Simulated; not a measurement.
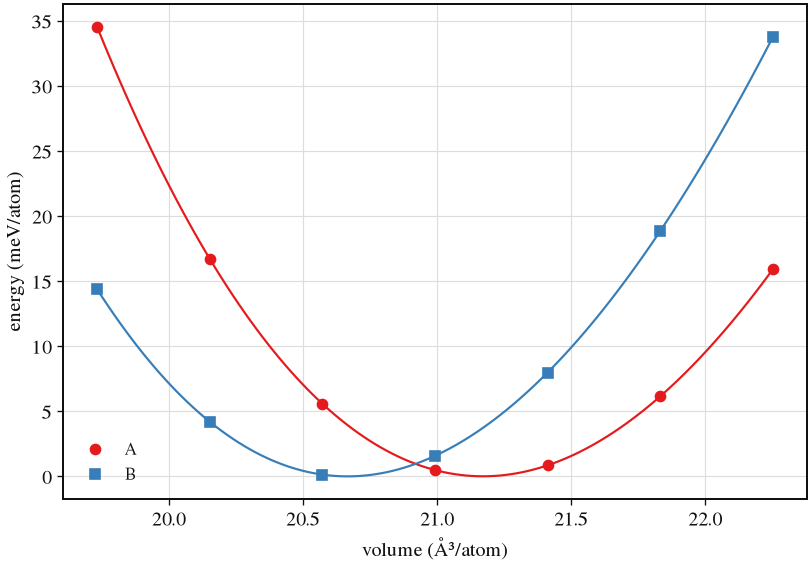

The figure compares two calculations of the energy against volume, each curve from its own zero. The first is for HfS₃, space group P2_1/m (No. 11).

The cell holds 8 atoms.

Computed with an electronic-structure code: plane-wave DFT, no spin polarisation; energies at scaled volumes of the given cell, shape and fractions fixed, counted from the fit's minimum, third-order Birch-Murnaghan fit. Level: PBEsol.

| setting | value |
| --- | --- |
| k mesh | 5×7×3 |
| occupations | Fermi–Dirac |
| smearing width | 0.05 eV |
| potentials | built-in PAW |
| wave cutoff | 420 eV |
| density cutoff | 1680 eV |

In the second, the level changes from PBEsol to r2SCAN. The second calculation uses wave cutoff 500.0 eV.

**Which of A and B is the second calculation, and what did the change do?**

A. The equilibrium volume rises from 20.67 to 21.17 Å³/atom (+2.4 %) and the bulk modulus hardly changes (101 and 100 GPa).

For both, limits of the calculation: the atomic fractions, and in a volume scan the shape, are frozen while scaling, which makes layered, chain and framework solids too stiff.

V0 and the bulk modulus come from third-order Birch–Murnaghan fits.

Wall times with 8 atoms in the input: PBEsol single point (7 runs), 2.6 to 4 s each; r2SCAN single point (7 runs), 10 to 16 s each; PBEsol equation of state, 21 s; r2SCAN equation of state, 87 s. They ran on 4 threads of Arm Neoverse V1 or Intel Xeon 6975P-C (Granite Rapids). This isn't a like-for-like benchmark. The hosts were shared, so the times are rough. The program was a development build.
